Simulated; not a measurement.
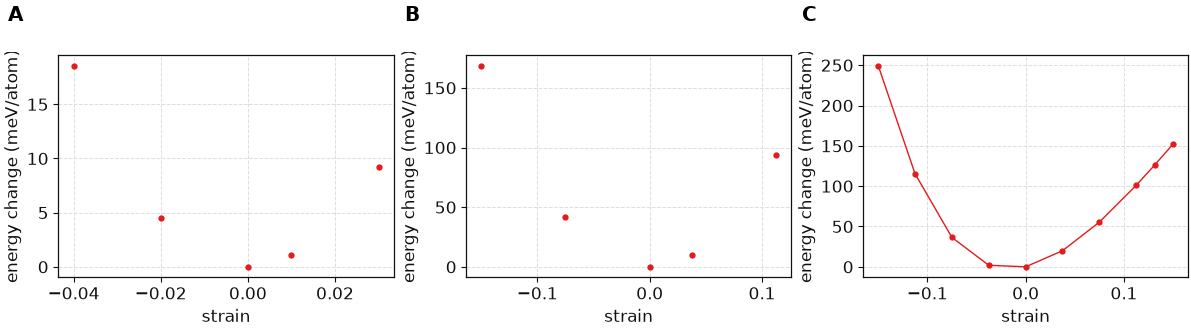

Each panel shows the energy change against strain for one of these solids: Ag, P6_3/mmc (No. 194), 17.8 Å³/atom, strain pattern [0, 0, 1, 0, 0, 0]; AlGaN₂, P-4m2 (No. 115), 10.9 Å³/atom, strain pattern [0, 0, 0, 0, 1, 0]; Ni₃Ge, Pm-3m (No. 221), 11.0 Å³/atom, strain pattern [1, 0, 0, 0, 0, 0].

How it was computed, with an electronic-structure code: homogeneous strain of a crystal along one Voigt pattern with engineering shear, fractional coordinates fixed, by plane-wave density functional theory with PAW datasets, free energies less that of the undisturbed cell, pressure positive in compression; scalar-relativistic. Level: r2SCAN, no spin polarisation.

Which panel belongs to which solid?

Answer. A is Ni₃Ge (energy change from 0.00 meV/atom to 18.58 meV/atom); B is AlGaN₂ (energy change from 0 meV/atom to 169 meV/atom); C is Ag (energy change from 0 meV/atom to 250 meV/atom).

For Ag, limits of the calculation: reference crystal is not relaxed.

For Ni₃Ge, limits of the calculation: no spin polarisation, a magnetic state may lie lower.

Run times: 20 of the runs behind this (r2SCAN single point; inputs of 2 to 4 atoms) took 25 s to 3.1 min of wall time each (median 42 s), on one thread of Intel Xeon at 2.5 GHz (Skylake/Cascade Lake). The hosts were shared, and the program was a development build.
